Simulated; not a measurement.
Take the following structure.

```cif
data_structure
_symmetry_space_group_name_H-M 'P m -3 m'
_symmetry_Int_Tables_number 221
_cell_length_a 3.2321
_cell_length_b 3.2321
_cell_length_c 3.2321
_cell_angle_alpha 90.000
_cell_angle_beta 90.000
_cell_angle_gamma 90.000
_cell_volume 33.76
loop_
_atom_site_label
_atom_site_type_symbol
_atom_site_symmetry_multiplicity
_atom_site_Wyckoff_symbol
_atom_site_fract_x
_atom_site_fract_y
_atom_site_fract_z
_atom_site_occupancy
Sc1 Sc 1 b 0.50000 0.50000 0.50000 1
Cu1 Cu 1 a 0.00000 0.00000 0.00000 1
```

### Describe what this structure looks like.

Its composition is ScCu. The atoms follow space group Pm-3m (No. 221); the Bravais lattice is primitive cubic. In terms of structure types, this is caesium chloride (CsCl, B2) type. Cell content 1 Sc, 1 Cu; Z = 1. The Sc atoms are each bonded to eight Cu in a cubic arrangement at 2.80 Å. The coordination shell of Cu holds eight Sc in a cubic arrangement at 2.80 Å. The bonds build a three-dimensional framework.

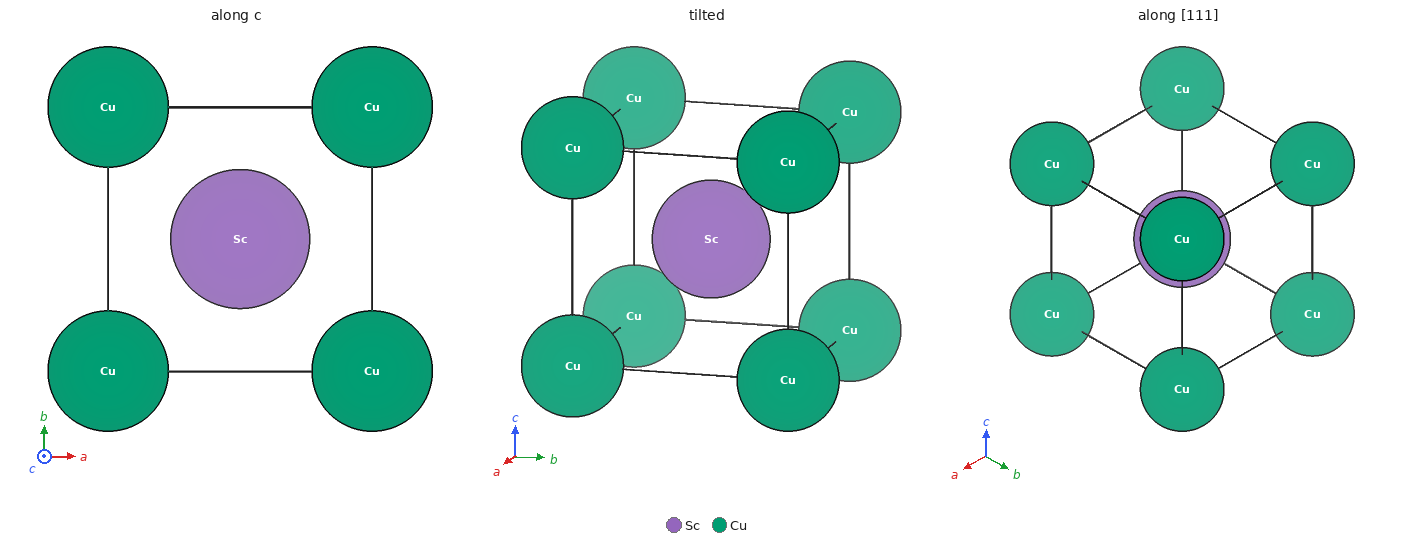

We look at a spheres-only model of the crystal along the c axis, slightly off an axis and along [111]. The conventional unit cell is outlined; an atom on or near a face, edge or corner is repeated at each equivalent position. Colours: scandium purple, copper teal.

Provenance: a structure as deposited in the Crystallography Open Database. It was relaxed with DFT PBEsol, scalar-relativistic, plane waves, PAW under a constraint or pressure on the cell, so some stress remains.

Cost: the run behind this (2 atoms in its input) took 15 s on one thread (processor not recorded). The program was a development build.
